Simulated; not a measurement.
```
Mg O
1.0
     2.39675   -2.39675    0.00000
     2.39675    2.39675    0.00000
     0.00000    0.00000    3.38900
Mg O
2 2
Cartesian
  0.0000 0.0000 0.0000
  2.3967 0.0000 1.6945
  2.3967 0.0000 0.0000
  0.0000 0.0000 1.6945
```

Space group I4/mmm; computed pressure about 40 GPa in this cell.

Theory: DFT r2SCAN, scalar-relativistic, plane waves, PAW.

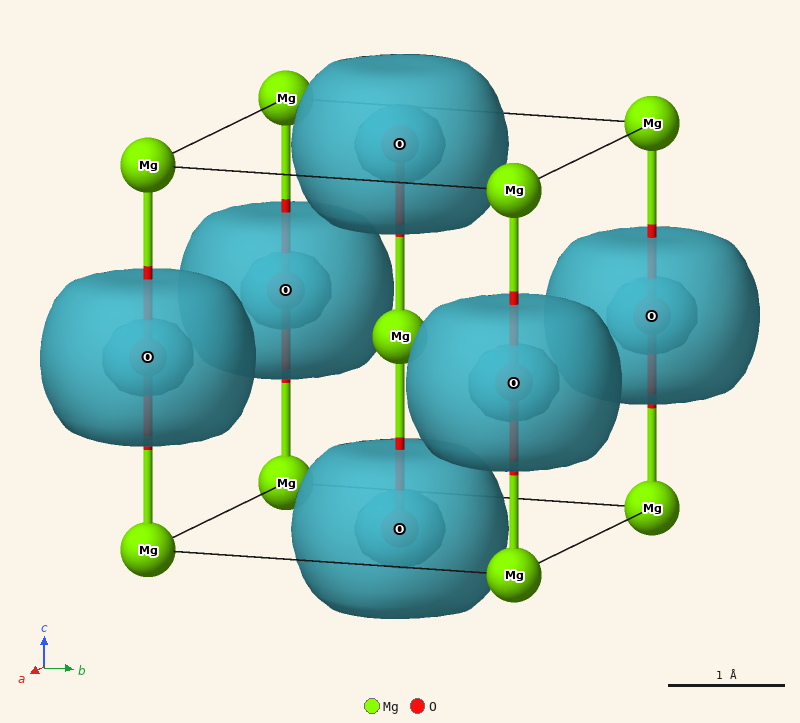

MgO. Isosurface of the ELF at 0.7 (cyan), seen slightly off an axis. Only the valence region is drawn (cores and ρ < 0.01 e/Å³ removed). Sticks mark near contacts.

Core electrons are frozen (PAW), and the valence fields are smoothed inside the atomic spheres.

Question: Identify the bonds, lone pairs and shells in this picture.

Answer: The surface consists of two regions wrapped around O (the valence shell of each), counted in one cell of 4 atoms. Any copies at cell faces, edges or corners count once.

Values along some short contacts:
Mg–O (1.69 Å): the ELF peaks at about 0.85 in the valence shell of O, 0.6 Å from its nucleus, and is about 0.40 at the midpoint; an ionic contact with no shared pair.

A run of the r2SCAN single point behind this (2 atoms in its input) took 8.2 s of wall time on one thread of Intel Xeon at 2.5 GHz (Skylake/Cascade Lake), with a peak memory of 0.38 GiB. The host was shared, and the program was a development build.
